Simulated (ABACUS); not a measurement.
# Electronic-structure run of SiC (part 1 of 2)

The run: band-structure run of SiC (F-43m, 2 atoms in the cell). Method and program: Kohn-Sham DFT of a periodic cell, r2SCAN, SG15 ONCV 1.2 PBE, no spin polarisation (ABACUS 3.10.1).

The structure derives from an entry of the Crystallography Open Database.

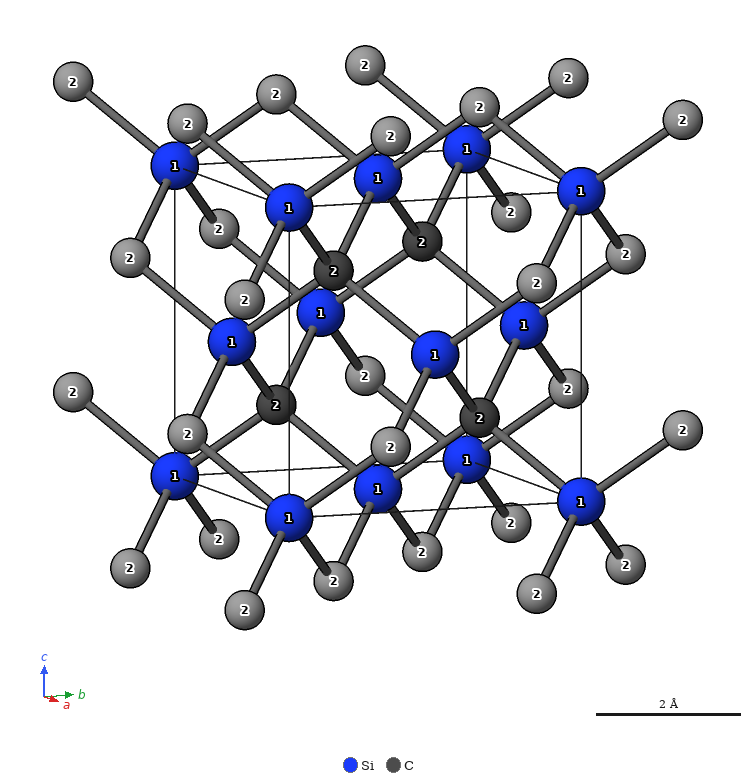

*The structure (ball-and-stick view of the cell 4 times as large as that of the calculation, set on its symmetry axes, seen slightly off an axis; neighbours outside the cell are drawn fainter; atoms are numbered from 1 in the order of the input).*

Near neighbours in the crystal (not all of them lie inside the picture): Si has 4 C at 1.89 Å; C has 4 Si at 1.89 Å.

Input:
```
INPUT_PARAMETERS
suffix              SiC
calculation         scf
basis_type          pw
pseudo_dir          ./
symmetry            1
dft_functional      MGGA_X_R2SCAN+MGGA_C_R2SCAN
ecutwfc             95
pseudo_rcut         10
nspin               1
nbands              14
ks_solver           dav
smearing_method     fd
smearing_sigma      0.00367493
scf_thr             1e-08
scf_nmax            100
mixing_type         broyden
mixing_beta         0.7
cal_force           1
cal_stress          1
mixing_tau          1
out_chg             1
kpar                4
```

File STRU:
```
ATOMIC_SPECIES
Si 28.0850 Si_ONCV_PBE-1.2.upf
C 12.0110 C_ONCV_PBE-1.2.upf

LATTICE_CONSTANT
1.8897261246

LATTICE_VECTORS
0.0000000000 2.1790000000 2.1790000000
2.1790000000 0.0000000000 2.1790000000
2.1790000000 2.1790000000 0.0000000000

ATOMIC_POSITIONS
Direct

Si
0.0
1
0.0000000000 0.0000000000 0.0000000000 1 1 1

C
0.0
1
0.7500000000 0.7500000000 0.7500000000 1 1 1
```

File KPT:
```
K_POINTS
0
Gamma
6 6 6 0 0 0
```

Launch command:
```bash
OMP_NUM_THREADS=1 mpirun -np 4 abacus > log
```

Log:
```
ABACUS v3.10.1

               Atomic-orbital Based Ab-initio Computation at UStc

 ------------------------------------------------------------------------------------

 READING GENERAL INFORMATION
                           global_out_dir = OUT.SiC/
                           global_in_card = INPUT
                               pseudo_dir = ./
                              orbital_dir =
                                    DSIZE = 4
                                    GSIZE = 1

 READING UNITCELL INFORMATION
                                    ntype = 2
                  lattice constant (Bohr) = 1.88973
              lattice constant (Angstrom) = 1

 READING ATOM TYPE 1
                               atom label = Si
                      L=0, number of zeta = 1
                      L=1, number of zeta = 1
                      L=2, number of zeta = 1
             number of atom for this type = 1

 READING ATOM TYPE 2
                               atom label = C
                      L=0, number of zeta = 1
                      L=1, number of zeta = 1
                      L=2, number of zeta = 1
             number of atom for this type = 1

                        TOTAL ATOM NUMBER = 2
DIRECT COORDINATES
    atom                   x                   y                   z     mag                  vx                  vy                  vz
taud_Si1            0.0000000000        0.0000000000        0.0000000000  0.0000        0.0000000000        0.0000000000        0.0000000000
taud_C1            0.7500000000        0.7500000000        0.7500000000  0.0000        0.0000000000        0.0000000000        0.0000000000

                          Volume (Bohr^3) = 139.636
                             Volume (A^3) = 20.6919

 Lattice vectors: (Cartesian coordinate: in unit of a_0)
                   +0              +2.179              +2.179
               +2.179                  +0              +2.179
               +2.179              +2.179                  +0
 Reciprocal vectors: (Cartesian coordinate: in unit of 2 pi/a_0)
            -0.229463           +0.229463           +0.229463
            +0.229463           -0.229463           +0.229463
            +0.229463           +0.229463           -0.229463
 The esolver type has been set to : ksdft_pw

                PAO radial cut off (Bohr) = 10

 Read in pseudopotential file is Si_ONCV_PBE-1.2.upf
                     pseudopotential type = NC
          exchange-correlation functional = PBE
                 nonlocal core correction = 0
                        valence electrons = 4
                                     lmax = 1
                           number of zeta = 0
                     number of projectors = 4
                           L of projector = 0
                           L of projector = 0
                           L of projector = 1
                           L of projector = 1
 XC functional updated to : MGGA_X_R2SCAN+MGGA_C_R2SCAN
          exchange-correlation functional = MGGA_X_R2SCAN+MGGA_C_R2SCAN
                PAO radial cut off (Bohr) = 10

 Read in pseudopotential file is C_ONCV_PBE-1.2.upf
                     pseudopotential type = NC
          exchange-correlation functional = PBE
                 nonlocal core correction = 0
                        valence electrons = 4
                                     lmax = 1
                           number of zeta = 0
                     number of projectors = 4
                           L of projector = 0
                           L of projector = 0
                           L of projector = 1
                           L of projector = 1
 XC functional updated to : MGGA_X_R2SCAN+MGGA_C_R2SCAN
          exchange-correlation functional = MGGA_X_R2SCAN+MGGA_C_R2SCAN
     initial pseudo atomic orbital number = 0

 SETUP THE ELECTRONS NUMBER
            electron number of element Si = 4
      total electron number of element Si = 4
             electron number of element C = 4
       total electron number of element C = 4
            AUTOSET number of electrons:  = 8
                           occupied bands = 4
                                   NBANDS = 14
                                   NLOCAL = 18

 SETUP THE PLANE WAVE BASIS
 energy cutoff for charge/potential (unit:Ry) = 380
            fft grid for charge/potential = [ 40, 40, 40 ]
                        fft grid division = [ 1, 1, 1 ]
        big fft grid for charge/potential = [ 40, 40, 40 ]
                                     nbxx = 64000
                                     nrxx = 64000

 SETUP PLANE WAVES FOR CHARGE/POTENTIAL
                    number of plane waves = 17477
                         number of sticks = 889

 PARALLEL PW FOR CHARGE/POTENTIAL
     PROC   COLUMNS(POT)             PW
        1            889          17477
 --------------- sum -------------------
        1            889          17477
                            number of |g| = 220
                                  max |g| = 34.3299
                                  min |g| = 0

----------- Double Check Mixing Parameters Begin ------------
mixing_type: broyden
mixing_beta: 0.7
mixing_gg0: 1
mixing_gg0_min: 0.1
mixing_ndim: 8
----------- Double Check Mixing Parameters End ------------

 LATTICE VECTORS: (CARTESIAN COORDINATE: IN UNIT OF A0)
                   +0              +2.179              +2.179
               +2.179                  +0              +2.179
               +2.179              +2.179                  +0
                       right hand lattice = 1
                                   NORM_A = 3.08157
                                   NORM_B = 3.08157
                                   NORM_C = 3.08157
                           ALPHA (DEGREE) = 60
                           BETA  (DEGREE) = 60
                           GAMMA (DEGREE) = 60

 The lattice vectors have been changed (STRU_SIMPLE.cif)

(for optimal symmetric configuration:)
                             BRAVAIS TYPE = 3
                     BRAVAIS LATTICE NAME = 03. Cubic F (face-centered)
                                    ibrav = 3
                                    IBRAV = 3
                                  BRAVAIS = FACE CENTERED CUBIC
                       LATTICE CONSTANT A = 4.358
Original cell was already a primitive cell.
                        ROTATION MATRICES = 48
              PURE POINT GROUP OPERATIONS = 24
                   SPACE GROUP OPERATIONS = 24
                                       C2 = 3
                                       C3 = 8
                                       C4 = 0
                                       C6 = 0
                                       S1 = 6
                                       S3 = 0
                                       S4 = 6
                                       S6 = 0
                              POINT GROUP = T_d
                                       C2 = 3
                                       C3 = 8
                                       C4 = 0
                                       C6 = 0
                                       S1 = 6
                                       S3 = 0
                                       S4 = 6
                                       S6 = 0
               POINT GROUP IN SPACE GROUP = T_d

 SETUP K-POINTS
                                    nspin = 1
                   Input type of k points = Monkhorst-Pack(Gamma)
                                   nkstot = 216
                       right hand lattice = 1
(for reciprocal lattice: )
                             BRAVAIS TYPE = 2
                     BRAVAIS LATTICE NAME = 02. Cubic I (body-centered)
                                    ibrav = 2
                       right hand lattice = 1
(for k-lattice: )
                             BRAVAIS TYPE = 2
                     BRAVAIS LATTICE NAME = 02. Cubic I (body-centered)
                                    ibrav = 2
                       right hand lattice = 1
                        ROTATION MATRICES = 48
                               nkstot_ibz = 16
K-POINTS REDUCTION ACCORDING TO SYMMETRY
     IBZ    DIRECT_X    DIRECT_Y    DIRECT_Z  WEIGHT  ibz2bz
       1  0.00000000  0.00000000  0.00000000  0.0046       0
       2  0.16666667  0.16666667  0.16666667  0.0370       1
       3  0.33333333  0.33333333  0.33333333  0.0370       2
       4  0.50000000  0.50000000  0.50000000  0.0185       3
       5  0.16666667  0.16666667  0.00000000  0.0278       7
       6  0.33333333  0.33333333  0.16666667  0.1111       8
       7  0.50000000  0.50000000  0.33333333  0.1111       9
       8  0.50000000  0.33333333  0.33333333  0.1111      10
       9  0.33333333  0.16666667  0.16666667  0.0556      11
      10  0.33333333  0.33333333  0.00000000  0.0278      14
      11  0.50000000  0.50000000  0.16666667  0.1111      15
      12 -0.33333333  0.33333333  0.33333333  0.0556      16
      13  0.50000000  0.50000000  0.00000000  0.0139      21
      14  0.50000000  0.33333333  0.16666667  0.1111      51
      15  0.50000000  0.33333333 -0.33333333  0.1111      52
      16  0.50000000  0.33333333 -0.16666667  0.0556      58

                               nkstot now = 16
[... K-POINTS DIRECT COORDINATES: 16 rows ...]

           k-point number in this process = 4
       minimum distributed K point number = 4
[... stars of the k points ...]

[... K-POINTS CARTESIAN COORDINATES: 4 rows ...]

[... K-POINTS DIRECT COORDINATES: 4 rows ...]

 SETUP PLANE WAVES FOR WAVE FUNCTIONS
     energy cutoff for wavefunc (unit:Ry) = 95
              fft grid for wave functions = [ 40, 40, 40 ]
                    number of plane waves = 2685
                         number of sticks = 253

 PARALLEL PW FOR WAVE FUNCTIONS
     PROC   COLUMNS(POT)             PW
        1            253           2685
 --------------- sum -------------------
        1            253           2685

 SETUP NONLOCAL PSEUDOPOTENTIALS IN PLANE WAVE BASIS
 Si non-local projectors:
 projector 1 L=0
 projector 2 L=0
 projector 3 L=1
 projector 4 L=1
 C non-local projectors:
 projector 1 L=0
 projector 2 L=0
 projector 3 L=1
 projector 4 L=1
      TOTAL NUMBER OF NONLOCAL PROJECTORS = 16

 Init Non-Local PseudoPotential table :
 Init Non-Local-Pseudopotential done.

                                     npwx = 2186
```
